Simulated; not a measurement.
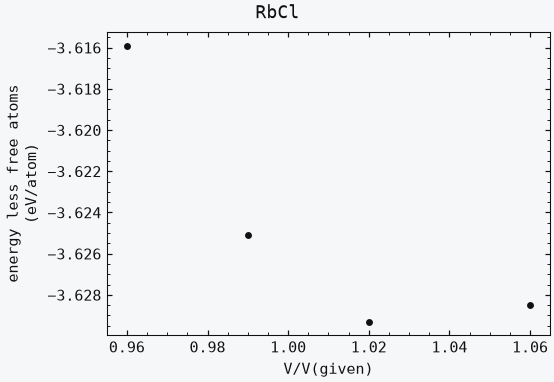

The plot gives the computed energy less free atoms against V/V(given) for RbCl, space group Pm-3m (No. 221).

Starting cell:
```yaml
crystal:
  lattice:
    - [3.74200, 0.00000, 0.00000]
    - [0.00000, 3.74200, 0.00000]
    - [0.00000, 0.00000, 3.74200]
  atoms:
    - { symbol: Rb, position: [0.00000, 0.00000, 0.00000] }
    - { symbol: Cl, position: [0.50000, 0.50000, 0.50000] }
```

Computed with an electronic-structure code: periodic Kohn-Sham DFT of a crystal at fixed atoms, scaled to the stated factor times the given cell; pressure positive in compression, energy less spherical unpolarised free atoms. Level: LDA.

- method: all-electron LAPW
- relativity: scalar
- k mesh: 7×7×7
- occupations: Fermi–Dirac
- smearing width: 0.02 eV
- basis error target: 0.25 (meV/atom)
- nucleus: Gaussian

V(given) is 26.20 Å³/atom.

From this curve and the settings, what does the calculation give for the pressure at the same points?

The pressure falls from 2.443 GPa at V/V(given) 0.96 to −0.605 GPa at 1.06, and changes sign near 1.04.

```
V/V(given)  pressure (GPa)
      0.96           2.443
      0.99           1.335
      1.02           0.405
      1.06          -0.605
```

Run times: 4 timed runs behind this (inputs of 2 atoms) took 7 to 7.1 s of wall time each, on one thread of Arm Neoverse V1. Launch command: `dft run input.yaml --threads 1 --pin off --max-ram 3072MiB --backend cpu --events-out ev --progress --plain --runs-dir out`. The hosts were shared with other jobs. The program was a development build.
